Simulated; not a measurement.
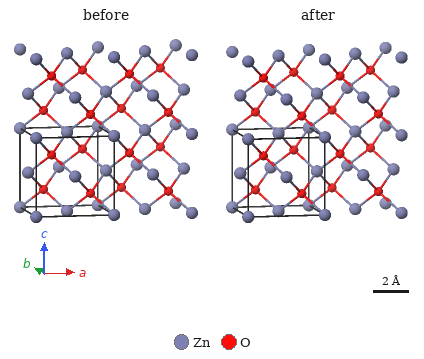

The structure of crystalline ZnO (built on the measured structure type) before (left) and after (right) a relaxation, at one scale.

A ball-and-stick model of the conventional cell (4 times the calculation's cell), repeated 2 × 1 × 2 with one cell outlined, seen slightly off an axis. Lengths and directions refer to the drawn axes.

The calculation used DFT, PBEsol, plane waves, PAW. (plane-wave cutoff 420 eV; k-point mesh 8 × 8 × 8; occupations fermi dirac; smearing width 0.02 eV; no spin polarisation; cell and atoms relaxed; force threshold 0.005 eV/Å)

Describe what moved and what it gained.

Answer. Over 4 accepted moves (6 points after the start) the energy falls by 21.3 meV per cell of the calculation. All forces vanish by symmetry, so only the cell relaxes. The pressure goes from −6.00 to −0.01 GPa. At 2 points the geometry stayed and the basis and grid were re-selected for the new cell (energy shift of 4.1 meV per cell of the calculation at most each time). The atoms keep their places relative to the cell (all moves are under 0.005 Å). The drawn cell changes as follows: a = b = c 4.619 → 4.549 Å (−1.5 %); the volume changes by −4.5 %. Among the contacts that change: O–Zn 2.000 → 1.970 Å. The space group stays F-43m (No. 216).

The PBEsol relaxation behind this (2 atoms in its input) took 4.6 s (wall time) on 2 threads of Arm Neoverse V1. Command: `dft run input.yaml --threads 2 --pin off --max-ram 2211MiB --backend cpu --events-out ev --progress --plain --runs-dir out`. The host was shared, and the program was a development build.
